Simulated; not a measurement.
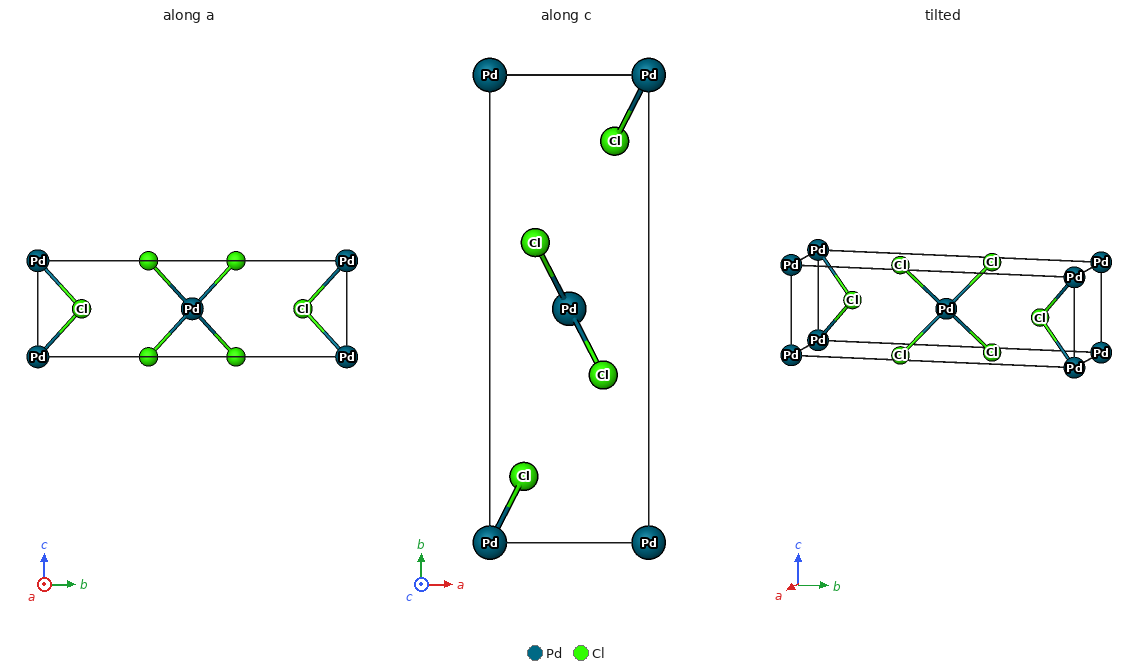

View along the a axis, along the c axis and slightly off an axis, drawn as a ball-and-stick model. The parallelepiped is the conventional unit cell.

Lattice: a = 3.49 Å, b = 10.29 Å, c = 3.20 Å, α = 90.00°, β = 90.00°, γ = 90.00°.

### Formula?

PdCl2. The cell holds 2 Pd, 4 Cl, counting shared atoms by their share.

### Which space group does it belong to?

Pnnm (No. 58), with Pd on 2a and Cl on 4g.

### What is Cl bonded to?

Two Pd in a bent arrangement at about 2.3 Å.

### Which atoms are bonded to Pd?

Four Cl in a square planar arrangement at about 2.3 Å.

### In how many dimensions do the bonds extend?

The bonds build PdCl2 chains along [001].

The model was built from a structure listed in the Materials Project. The cell was then strained or its atoms displaced on purpose. It was run through an electronic-structure code as a DFT input.

At this level of theory the run's own cell isn't at rest (compressed, at 8 GPa), so its distances can differ from those at equilibrium, the more so the softer the solid.

The r2SCAN single point behind this (6 atoms in its input) took 11 s of wall time on 4 threads of Arm Neoverse V1, with a peak memory of 0.7 GiB. Launch command: `dft run input.yaml --threads 4 --pin off --max-ram 4608MiB --backend cpu --events-out ev --progress --plain --runs-dir out`. The host was shared with other jobs. The program was a development build.
